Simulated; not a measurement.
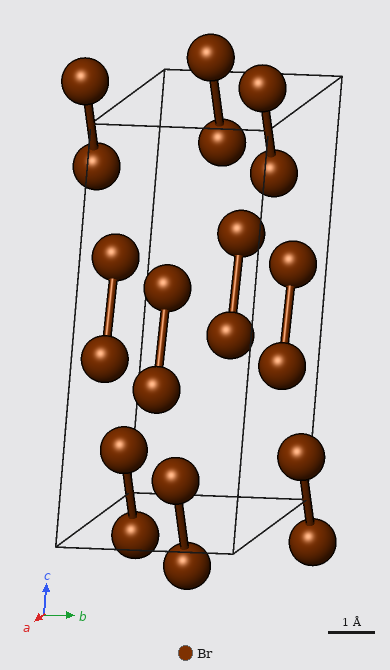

The figure gives a ball-and-stick picture of the atoms, viewed slightly off an axis. The parallelepiped is the conventional unit cell. Atoms of adjacent cells appear where they bond to atoms in the box.

The cell is given by a = 7.23 Å, b = 4.02 Å, c = 9.55 Å, α = 90.00°, β = 111.13°, γ = 90.00°.

The composition is Br.

### Identify the Bravais lattice.

Base-centred monoclinic.

### What space-group symmetry does the structure have?

C2/m (No. 12), with Br on 4i and Br on 4i.

### Which atoms are bonded to Br?

Each Br has one Br at about 2.4 Å.

### What is the topology of the bonding, in broad terms?

The bonds build separate Br2 groups.

It derives from a measured structure from the Crystallography Open Database, with elements exchanged, so it need not be a known form of the compound. This is the structure after a relaxation with DFT PBE+D3(BJ), scalar-relativistic, plane waves, PAW.

Run time: the PBE+D3(BJ) cell relaxation behind this (8 atoms in its input) took 1.8 min of wall time on one thread of Arm Neoverse V1, with a peak memory of 0.75 GiB. The host was shared, and the program was a development build.
